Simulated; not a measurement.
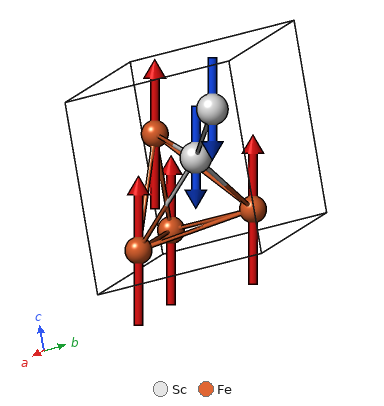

Ball-and-stick representation of a periodic structure, projected slightly off an axis. The outline marks the simulation cell. Arrows are the site magnetic moments above 0.25 μB; longer means larger, and red and blue are up and down (without spin-orbit coupling the axis itself is arbitrary).

This is the state reached for ScFe2. Results below were computed with an electronic-structure code, DFT PBE, scalar-relativistic, plane waves, PAW; the settings were a kinetic-energy cutoff of 420 eV, a 10×10×10 sampling of the Brillouin zone, Gaussian smearing of 0.1 eV, collinear spins.

Q: Classify the order and state the moments.

A: Ferrimagnetic (within this cell). Site moments: 2 Sc −0.3 μB and 4 Fe +1.4 μB. The net spin moment of the whole cell is 4.6 μB, including what lies between the atoms and on sites without an arrow.

The structure was taken from a structure based on an entry of the Crystallography Open Database. The cell was then strained or its atoms displaced on purpose. It was the input of a calculation with the program.

At this level of theory the cell isn't at rest (compressed, at 23 GPa), so its distances can differ from those at equilibrium, the more so the softer the solid, and its magnetic state may change on relaxation.

The PBE single point behind this (6 atoms in its input) took 36 s (wall time) on one thread (processor not recorded). The program was a development build.
